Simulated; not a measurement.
# MoWS4: a closer look at a trial structure, part 3 of 4

This session takes a relaxed cell of MoWS4 and sets out to see how the gap depends on the functional.

DFT PBE, scalar-relativistic, plane waves, PAW. The steps go on from the part before.

## (5) Level of theory: PBE with spin-orbit coupling

input.yaml

```yaml
crystal:
  lattice:
    - [3.1863969704, 0.0, 0.0]
    - [-1.5931984852, 2.7595007229, 0.0]
    - [0.0, 0.0, 14.8463530216]
  atoms:
    - { symbol: Mo, position: [0.6666666667, 0.3333333333, 0.0] }
    - { symbol: W, position: [0.3333333333, 0.6666666667, 0.5] }
    - { symbol: S, position: [0.6666666667, 0.3333333333, 0.3941453892] }
    - { symbol: S, position: [0.3333333333, 0.6666666667, 0.1052230974] }
    - { symbol: S, position: [0.6666666667, 0.3333333333, 0.6058546108] }
    - { symbol: S, position: [0.3333333333, 0.6666666667, 0.8947769026] }
basis:
  ecutwfc: 420
kpoints:
  mp_grid: { grid: [12, 12, 2] }
  band_path:
    path:
      - [[0.0, 0.0, 0.0], [0.5, 0.0, 0.0], [0.33333333, 0.33333333, 0.0], [0.0, 0.0, 0.0], [0.0, 0.0, 0.5], [0.5, 0.0, 0.5], [0.33333333, 0.33333333, 0.5], [0.0, 0.0, 0.5]]
      - [[0.5, 0.0, 0.5], [0.5, 0.0, 0.0]]
      - [[0.33333333, 0.33333333, 0.5], [0.33333333, 0.33333333, 0.0]]
    npoints: 10
hamiltonian:
  xc: pbe
scf:
  occupations: { method: gaussian, width: 0.02 }
output:
  forces: true
  stress: true
  eigenvalues: true
  populations: true
  dos: { projected: true, de: 0.02 }
  bader: false
  write_density: true
  write_potential: true
  elf: true
  volumetric_format: npy
magnetization:
  noncollinear: true
  spin_orbit: true
```

Command:

```sh
$ dft run input.yaml --threads 1 --pin off --max-ram 2560MiB --backend cpu --events-out ev --progress --plain --runs-dir out
```

Log:

```text
Warning: RAYON_NUM_THREADS=1 ignored (pool sized by the plan → 1); use --threads N
Engine: dft, x86_64-unknown-linux-gnu
Pseudopotentials: kind: paw_fr
Pseudopotential: Mo, paw_fr, valence charge 14, recommended cutoff 420 eV (normal), Mo.paw#standard-fr
Pseudopotential: W, paw_fr, valence charge 14, recommended cutoff 420 eV (normal), W.paw#standard-fr
Pseudopotential: S, paw_fr, valence charge 6, recommended cutoff 420 eV (normal), S.paw#standard-fr
Functional definition: PBE
  parameter kappa = 0.804
  parameter beta = 0.06672455060314922
  exchange = pbe_x(kappa = kappa, mu = beta*pi^2/3)
  correlation = pbe_c(beta = beta)
non-collinear run that drives no moment, with spin-orbit: no starting moment large enough to seed its density (crystal.atoms[].spin), no starting occupations that ask for one, no magnetisation constraint and no magnetic field, so the semilocal B_xc is pinned to zero
Crystal: 6 atoms, lattice volume = 130.542 Å³
Basis set: ecut = 420 eV, 2581 PW (Γ), exchange–correlation on 48×48×200 points (8 copies of the dense FFT grid, shifted against one another)
Bands: 64, of which v1, the nominal top of the filled ones, is band 52 counted from 1 (51 counted from 0)
Symmetry: 12 space group operations + 12 with time reversal
Magnetic group: BNS 187.210 (UNI 1440), of the structure as read, at distance tolerance 5.1e-5 Å
k-points: 38 of 288 (time reversal used)
Projection manifold: j_resolved (fully-relativistic pseudo-atomic orbitals)
Non-local potential: Mo, projectors of the file, l = 0: 3, l = 1: 4, l = 2: 4, l = 3: 2
Non-local potential: W, projectors of the file, l = 0: 3, l = 1: 4, l = 2: 4, l = 3: 2
Non-local potential: S, projectors of the file, l = 0: 2, l = 1: 4, l = 2: 4
PAW form: soft (Blöchl's): semilocal exchange-correlation on the pseudo side does not see the compensation charge
PAW one-centre angular grid: Mo, 590 points (default); XC on 64 Gauss nodes
PAW one-centre angular grid: W, 590 points (default); XC on 64 Gauss nodes
PAW one-centre angular grid: S, 110 points (default); XC on 64 Gauss nodes
Initial density: superposition of atomic densities (chi_scale 0.1, normalization cell), built separately for each of the 2 bonded fragments (scf.initial_density.interfragment_charge_transfer: auto; true builds it for the cell as a whole; a typed value also counts as a typed key of the start: scf.initial_density.chi_scale says what that changes, if anything)
Initial wavefunctions: pseudopotential atomic-orbital guess
Functional: x = pbe(κ = 0.804, μ = 0.2195149727645171), c = pbe(β = 0.06672455060314922)
SCF iter   1: F=—  HF=-18981.229774 eV  |F-HF|=—  |Δ(HF+E_count)|=         —  Δρ=4.75e-2  dr2=4.04e0  dr2_m=0.00e0 (ungated)  ethr=3.10e-3  |M|=0.00e0 ∫|m|=0.00e0 μB  |m|>n=0.0e0 m-floor=0.0e0 τ_xc=0.0e0  β_m=0.30  ⟨swp⟩=7.5  Hψ=12607  notcnv=0
preconditioner: auto → Resta (q_TF=auto, 2.340 Å⁻¹)  ε∞=6.5  [insulator: Δε(μ)=1.242 eV  Ē_g=8.278 eV  σ=0.020 eV  W_gap=1.00  n_scr=28 (ndim 8)  ℏωp=19.5 eV  f_vac=0.161  D(μ)=0.00/eV (n_scr^D=0)  ε∞_Penn≈6.5]
spin=Noncollinear: Resta preconditioning applied to the charge; magnetization (m_x, m_y, m_z) channels mix plain (no charge-response kernel on spin).
SCF iter   2: F=—  HF=-18980.555037 eV  |F-HF|=—  |Δ(HF+E_count)|=   6.75e-1  Δρ=2.98e-2  dr2=1.87e0  dr2_m=0.00e0 (ungated)  ethr=3.10e-3  |M|=0.00e0 ∫|m|=0.00e0 μB  |m|>n=0.0e0 m-floor=0.0e0 τ_xc=0.0e0  β_m=0.50  ⟨swp⟩=2.1  Hψ=3950  notcnv=0  defer=140
SCF iter   3: F=—  HF=-18980.100807 eV  |F-HF|=—  |Δ(HF+E_count)|=   4.54e-1  Δρ=1.17e-2  dr2=2.58e-1  dr2_m=0.00e0 (ungated)  ethr=3.10e-3  |M|=0.00e0 ∫|m|=0.00e0 μB  |m|>n=0.0e0 m-floor=0.0e0 τ_xc=0.0e0  β_m=0.57  ⟨swp⟩=2.2  Hψ=3541  notcnv=0  defer=140
SCF iter   4: F=—  HF=-18980.044227 eV  |F-HF|=—  |Δ(HF+E_count)|=   5.66e-2  Δρ=3.38e-3  dr2=2.89e-2  dr2_m=0.00e0 (ungated)  ethr=4.96e-4  |M|=0.00e0 ∫|m|=0.00e0 μB  |m|>n=0.0e0 m-floor=0.0e0 τ_xc=0.0e0  β_m=0.78  ⟨swp⟩=2.4  Hψ=3745  notcnv=0  defer=212
SCF iter   5: F=—  HF=-18980.044549 eV  |F-HF|=—  |Δ(HF+E_count)|=   3.22e-4  Δρ=8.76e-4  dr2=2.70e-3  dr2_m=0.00e0 (ungated)  ethr=5.55e-5  |M|=0.00e0 ∫|m|=0.00e0 μB  |m|>n=0.0e0 m-floor=0.0e0 τ_xc=0.0e0  β_m=0.89  ⟨swp⟩=2.6  Hψ=3819  notcnv=0  defer=194
SCF iter   6: F=—  HF=-18980.046223 eV  |F-HF|=—  |Δ(HF+E_count)|=   1.67e-3  Δρ=5.58e-4  dr2=9.55e-4  dr2_m=0.00e0 (ungated)  ethr=5.18e-6  |M|=0.00e0 ∫|m|=0.00e0 μB  |m|>n=0.0e0 m-floor=0.0e0 τ_xc=0.0e0  β_m=0.84  ⟨swp⟩=2.0  Hψ=3819  notcnv=0  defer=195
SCF iter   7: F=—  HF=-18980.046265 eV  |F-HF|=—  |Δ(HF+E_count)|=   4.15e-5  Δρ=2.53e-4  dr2=1.59e-4  dr2_m=0.00e0 (ungated)  ethr=1.84e-6  |M|=0.00e0 ∫|m|=0.00e0 μB  |m|>n=0.0e0 m-floor=0.0e0 τ_xc=0.0e0  β_m=0.82  ⟨swp⟩=2.0  Hψ=3273  notcnv=0  defer=195
SCF iter   8: F=—  HF=-18980.046315 eV  |F-HF|=—  |Δ(HF+E_count)|=   4.98e-5  Δρ=6.44e-5  dr2=1.03e-5  dr2_m=0.00e0 (ungated)  ethr=3.05e-7  |M|=0.00e0 ∫|m|=0.00e0 μB  |m|>n=0.0e0 m-floor=0.0e0 τ_xc=0.0e0  β_m=0.91  ⟨swp⟩=2.0  Hψ=3315  notcnv=0  defer=195
SCF iter   9: F=—  HF=-18980.046154 eV  |F-HF|=—  |Δ(HF+E_count)|=   1.61e-4  Δρ=1.26e-5  dr2=1.43e-6  dr2_m=0.00e0 (ungated)  ethr=1.99e-8  |M|=0.00e0 ∫|m|=0.00e0 μB  |m|>n=0.0e0 m-floor=0.0e0 τ_xc=0.0e0  β_m=0.96  ⟨swp⟩=2.1  Hψ=3545  notcnv=0  defer=195
SCF iter  10: F=—  HF=-18980.046154 eV  |F-HF|=—  |Δ(HF+E_count)|=   1.71e-7  Δρ=5.03e-6  dr2=3.41e-7  dr2_m=0.00e0 (ungated)  ethr=2.75e-9  |M|=0.00e0 ∫|m|=0.00e0 μB  |m|>n=0.0e0 m-floor=0.0e0 τ_xc=0.0e0  β_m=0.98  ⟨swp⟩=2.0  Hψ=3234  notcnv=0  defer=195
SCF iter  11: F=-18980.046153 eV  HF=-18980.046153 eV  |F-HF|=6.46e-9  |Δ(HF+E_count)|=   9.88e-8  Δρ=2.17e-6  dr2=2.99e-8  dr2_m=0.00e0 (ungated)  ethr=1.92e-10  |M|=0.00e0 ∫|m|=0.00e0 μB  |m|>n=0.0e0 m-floor=0.0e0 τ_xc=0.0e0  ⟨swp⟩=18.0  Hψ=19384  notcnv=0
SCF 1 converged in 11 iterations: F = -18980.046153 eV  dr2 = 2.99e-8
NSCF: frozen V_eff on 93 k-points
SCF converged after 11 iterations
Magnetization: |M| = 0.0000 μB,  M = (+0.0000, +0.0000, +0.0000) μB
Absolute magnetization: 0.0000 μB (∫|m|)
  site 0: m = (+0.0000, +0.0000, +0.0000) μB, |m| = 0.0000 μB  (R = 1.00 Å)
  site 1: m = (+0.0000, +0.0000, +0.0000) μB, |m| = 0.0000 μB  (R = 1.00 Å)
  site 2: m = (+0.0000, +0.0000, +0.0000) μB, |m| = 0.0000 μB  (R = 1.00 Å)
  site 3: m = (+0.0000, +0.0000, +0.0000) μB, |m| = 0.0000 μB  (R = 1.00 Å)
  site 4: m = (+0.0000, +0.0000, +0.0000) μB, |m| = 0.0000 μB  (R = 1.00 Å)
  site 5: m = (+0.0000, +0.0000, +0.0000) μB, |m| = 0.0000 μB  (R = 1.00 Å)
Free energy (F): -18980.046153 eV
Harris-Foulkes:  -18980.046153 eV  (|F-HF|=6.46e-9)
Internal energy: -18980.046153 eV  (E = F + TS)
E sigma→0 (E₀):  -18980.046153 eV
Fermi energy:    8.601887 eV
--- Per-component energies (eV) ---
  E_band       = -499.825727
  E_kinetic    = 1319.885671
  E_local      = -5624.249084  (includes V_loc(G=0)·N_el)
  E_nonlocal   = 251.080235
  E_hartree    = 2329.491758
  E_xc         = -839.436937
  E_vxc        = -818.659147  (∫ρ·V_xc dr)
  E_paw        = -14186.144442  (= ΣΔE_a)
  E_vpaw       = -286.869948  (= ΣTr[D̂ρ^β])
  E_aug_tail   = -0.000018  (compensation charges beyond the density's cutoff)
  E_ewald      = -2230.673336
  E_smearing   = -0.000000  (= −TS)
  E_closure    = -0.000000  (closes the sum)
  Σ components = -18980.046153   (vs F -18980.046153, Δ=0.00e0)
--- Forces (eV/Å), atoms counted from 1 ---
  atom   1  Mo    -0.00000000     0.00000000     0.00000000
  atom   2  W      0.00000000     0.00000000     0.00000000
  atom   3  S      0.00000000    -0.00000000     0.00230483
  atom   4  S      0.00000000     0.00000000     0.00096813
  atom   5  S      0.00000000    -0.00000000    -0.00230483
  atom   6  S      0.00000000     0.00000000    -0.00096813
  max |Σ_I F_I| component: 8.79e-17 eV/Å
--- Stress (GPa, compression-positive) ---
       -0.021539       0.000000       0.000000
        0.000000      -0.021539       0.000000
        0.000000       0.000000      -0.004620
  P = ⅓ Tr σ = -0.0159 GPa (-0.159 kbar)
--- Band table (eV; the first three rows and the last of 38) ---
  k-point 0: bands = ["-66.0269", "-66.0269", "-53.3044", "-53.3044", "-37.4303", "-37.4303", "-29.0331", "-29.0331", "-27.7022", "-27.7022", "-27.5597", "-27.5597", "-26.5978", "-26.5978", "-26.4521", "-26.4521", "-6.9473", "-6.9473", "-6.5169", "-6.5169", "-5.3282", "-5.3282", "-5.2095", "-5.2095", "1.4521", "1.4521", "1.9783", "1.9783", "4.7988", "4.7988", "4.9104", "4.9104", "4.9749", "4.9749", "5.0614", "5.0614", "5.4553", "5.4553", "6.0051", "6.0051", "6.0346", "6.0346", "6.0567", "6.0567", "6.0899", "6.0899", "6.2751", "6.2751", "7.4525", "7.4525", "7.8986", "7.8986", "10.2634", "10.2634", "10.3427", "10.3427", "10.5594", "10.5594", "10.5604", "10.5604", "10.5765", "10.5765", "10.6080", "10.6080"]
  k-point 1: bands = ["-66.0269", "-66.0269", "-53.3044", "-53.3044", "-37.4303", "-37.4303", "-29.0330", "-29.0330", "-27.7022", "-27.7022", "-27.5597", "-27.5597", "-26.5978", "-26.5978", "-26.4521", "-26.4521", "-6.9472", "-6.9472", "-6.5172", "-6.5172", "-5.3255", "-5.3255", "-5.2121", "-5.2121", "1.4625", "1.4625", "1.9626", "1.9626", "4.7988", "4.7988", "4.9104", "4.9104", "4.9751", "4.9751", "5.0627", "5.0627", "5.6585", "5.6585", "5.7755", "5.7755", "6.0055", "6.0055", "6.0596", "6.0596", "6.0899", "6.0899", "6.2751", "6.2751", "7.6040", "7.6040", "7.8049", "7.8049", "10.2634", "10.2634", "10.3427", "10.3427", "10.5597", "10.5597", "10.5603", "10.5603", "10.5768", "10.5768", "10.6078", "10.6078"]
  k-point 2: bands = ["-66.0258", "-66.0258", "-53.3020", "-53.3020", "-37.4345", "-37.4345", "-29.0398", "-29.0398", "-27.7048", "-27.7048", "-27.5774", "-27.5774", "-26.6007", "-26.6007", "-26.4685", "-26.4685", "-6.8342", "-6.8342", "-6.4152", "-6.4152", "-5.2861", "-5.2861", "-5.1679", "-5.1679", "1.5872", "1.5872", "2.0949", "2.0949", "4.5990", "4.5990", "4.7132", "4.7132", "5.0461", "5.0461", "5.0621", "5.0621", "5.1438", "5.1438", "5.4232", "5.4232", "5.8855", "5.8855", "5.9792", "5.9792", "6.2875", "6.2875", "6.5179", "6.5179", "7.4224", "7.4224", "7.8040", "7.8040", "10.1653", "10.1653", "10.2788", "10.2788", "10.4260", "10.4260", "10.4369", "10.4369", "10.5017", "10.5017", "10.6108", "10.6108"]
  k-point 37: bands = ["-66.0081", "-66.0081", "-53.2629", "-53.2629", "-37.5051", "-37.4963", "-29.1642", "-29.1412", "-27.8789", "-27.8317", "-27.7449", "-27.7290", "-26.7515", "-26.7041", "-26.6375", "-26.6224", "-4.6444", "-4.4368", "-4.4315", "-4.4313", "-4.4164", "-4.3698", "-4.3191", "-4.3153", "2.0258", "2.0774", "2.1726", "2.1793", "2.4407", "2.4797", "2.9723", "3.0079", "3.1150", "3.4496", "3.4751", "3.5325", "3.8247", "3.9312", "4.0004", "4.0168", "4.5482", "4.6017", "4.6749", "4.7249", "5.3720", "5.4033", "5.4270", "5.4420", "7.4624", "7.5720", "7.6114", "8.0012", "9.2022", "9.2052", "9.5573", "9.5871", "10.5995", "10.6305", "11.0118", "11.0870", "11.1017", "11.1531", "11.6633", "12.0602"]
--- Löwdin populations: 6 sites ---
  site symbol       q [e]
     0     Mo     13.6620
     1      W     13.5147
     2      S      6.1210
     3      S      6.0682
     4      S      6.1210
     5      S      6.0682
  spilling = 0.008554 (of n_electrons = 52.000000)
```

Wall time 1.8 min (1 thread of Intel Xeon 6975P-C (Granite Rapids), shared host); peak memory 1.2 GiB.

By site:

```tsv
atom	Löwdin electrons
Mo1	13.66
W2	13.51
S3	6.12
S4	6.07
S5	6.12
S6	6.07
```

The Löwdin counts miss 0.44 of the 52 electrons, which the atomic orbitals do not span, so they are no charges.

From bands.tsv, the levels nearest the gap at the path's corners, in eV from the valence-band top:

```
point  band 49  band 50  band 51  band 52  band 53  band 54  band 55  band 56
    Γ    -0.55    -0.55    -0.10    -0.10     2.26     2.26     2.34     2.34
    M    -1.09    -1.09    -1.07    -1.07     1.77     1.77     2.29     2.29
    K    -0.54    -0.43    -0.39     0.00     1.20     1.20     1.55     1.58
    Γ    -0.55    -0.55    -0.10    -0.10     2.26     2.26     2.34     2.34
    A    -0.40    -0.40    -0.20    -0.20     2.26     2.26     2.34     2.34
    L    -1.09    -1.09    -1.07    -1.07     1.77     1.77     2.29     2.29
    H    -0.54    -0.43    -0.39     0.00     1.20     1.20     1.55     1.58
    A    -0.40    -0.40    -0.20    -0.20     2.26     2.26     2.34     2.34
    L    -1.09    -1.09    -1.07    -1.07     1.77     1.77     2.29     2.29
    M    -1.09    -1.09    -1.07    -1.07     1.77     1.77     2.29     2.29
    H    -0.54    -0.43    -0.39     0.00     1.20     1.20     1.55     1.58
    K    -0.54    -0.43    -0.39     0.00     1.20     1.20     1.55     1.58
```

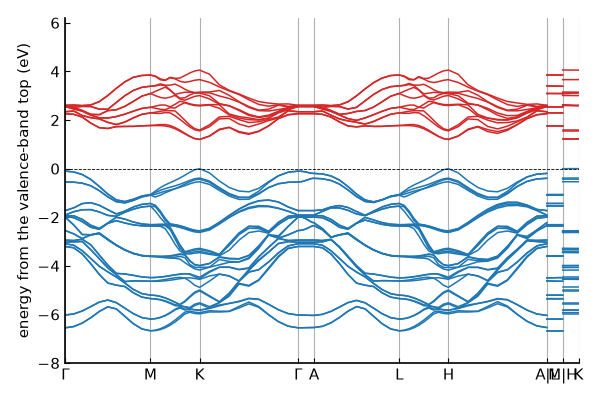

Bands along the path; filled bands blue, empty bands red. Deeper bands lie below the window drawn.

States per cell in windows of 1 eV, from dos.tsv and pdos.tsv (zero at the valence-band top):

```
from  to  total  Mo 4d  W 5d  S 3p
  -6  -5   4.70   0.85  0.63  2.88
  -5  -4   4.77   0.62  0.64  2.90
  -4  -3   5.25   0.95  0.83  3.26
  -3  -2   5.42   0.79  0.73  3.65
  -2  -1   4.58   0.86  0.64  2.86
  -1   0   2.17   0.64  0.81  0.62
   0   1   0.00   0.00  0.00  0.00
   1   2   2.82   1.46  0.32  0.90
```

The solved bands begin to run out at 2.6 eV, so nothing above is shown.

Below -6 eV lie 25 or so more states.

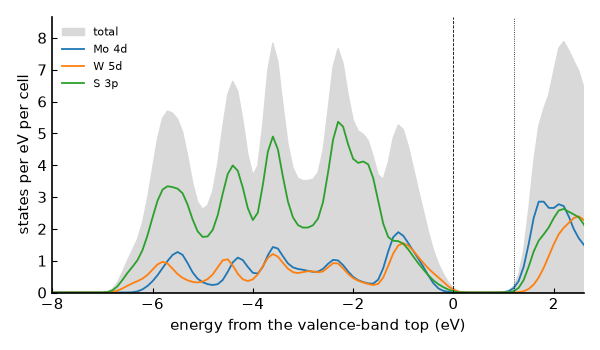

Total and projected density of states, smoothed over about 0.40 eV. The dotted line marks the lowest empty level found on the path.

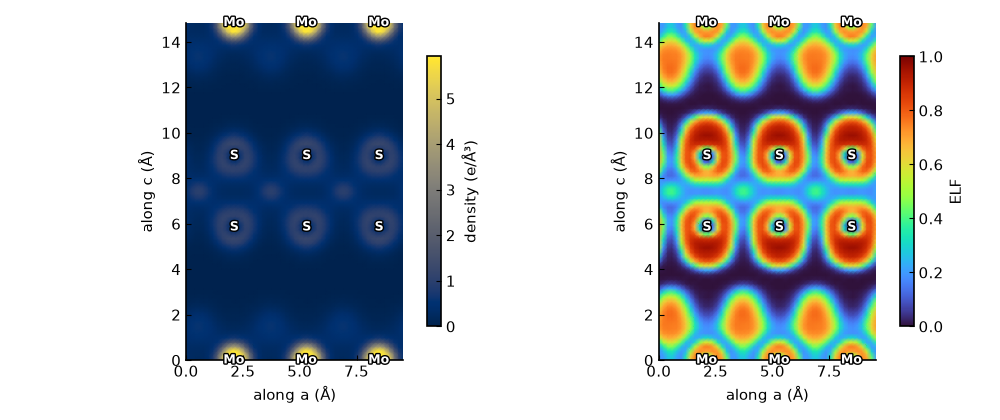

Density (left) and ELF (right) in a lattice plane of the grid's cell (edges 3.19 and 14.85 Å, at 0.333 of the third edge), which holds Mo and S. Only atoms in the plane are labelled; the density scale stops at 5.92 e/Å³. Both are smooth fields of the valence electrons: close to the nuclei they are not physical.

The highest ELF values outside the cores: 0.96 beside S, off the lines to its neighbours, 0.9 Å from S; 0.87 on the S–W line, 0.8 Å from S; 0.86 on the S–Mo line, 0.8 Å from S.

(Continued in part 4 of 4.)
